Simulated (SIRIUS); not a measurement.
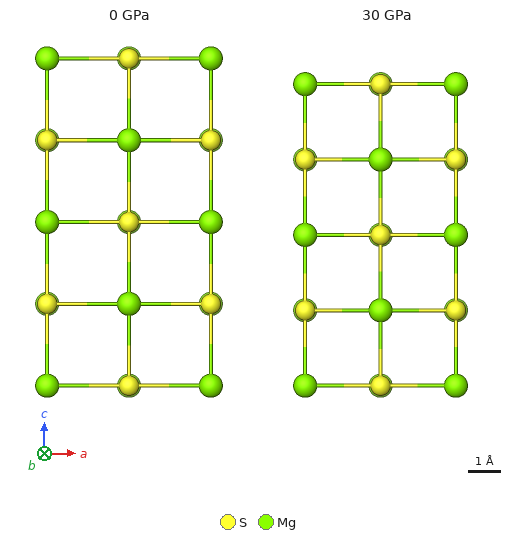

A crystal of MgS (set up in Fm-3m), relaxed (cell and atoms) at several target pressures. The picture shows the first and the last member. Style: ball-and-stick. Shown: the conventional cell (4 times the calculation's cell), repeated 1 × 1 × 2 with one cell outlined, along the b axis. Lengths and directions refer to the drawn axes.

Computed with SIRIUS 7.10.0: PBE, dojo-sr-pbe-0.4.1-standard. (plane-wave cutoff 1152 eV; k-point mesh 4 × 4 × 4; occupations fermi-dirac; smearing width 0.05 eV; optimiser BFGS; no spin polarisation)

```csv
pressure (GPa),volume (Å³/atom),a (Å)
0,17.971,5.239
5,?,?
10,16.132,5.053
20,14.930,4.925
30,14.053,4.826
```

Fill in the missing row.

Murnaghan's form V = V₀(1 + B′P/B₀)^(−1/B′), with V₀ = 17.971 Å³ from the row at zero pressure, fits the other rows with B₀ = 75.8 GPa and B′ = 3.61 (largest miss 0.002 Å³). At 5 GPa it gives 17.971 × (1 + 3.61 × 5/75.8)^(−1/3.61) = 16.939 Å³ per atom. The calculation gives 16.910 Å³/atom (a = 5.133 Å). The estimate is 0.029 Å³/atom too high. From the first member to the last: Mg–S 2.619 → 2.413 Å.

The whole series:

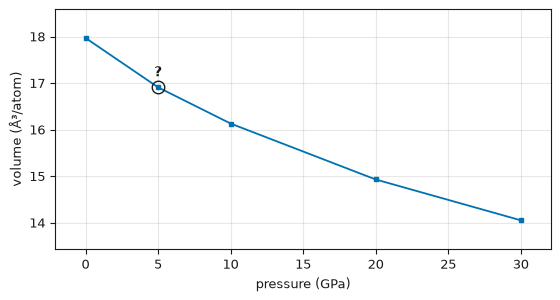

Whether another phase lies lower wasn't checked.

Timing: 5 timed runs behind this (PBE cell relaxation; inputs of 2 atoms) took 31 to 49 s of wall time each (median 41 s), on one thread of Arm Neoverse V2. The hosts were shared with other jobs, which can slow a run.
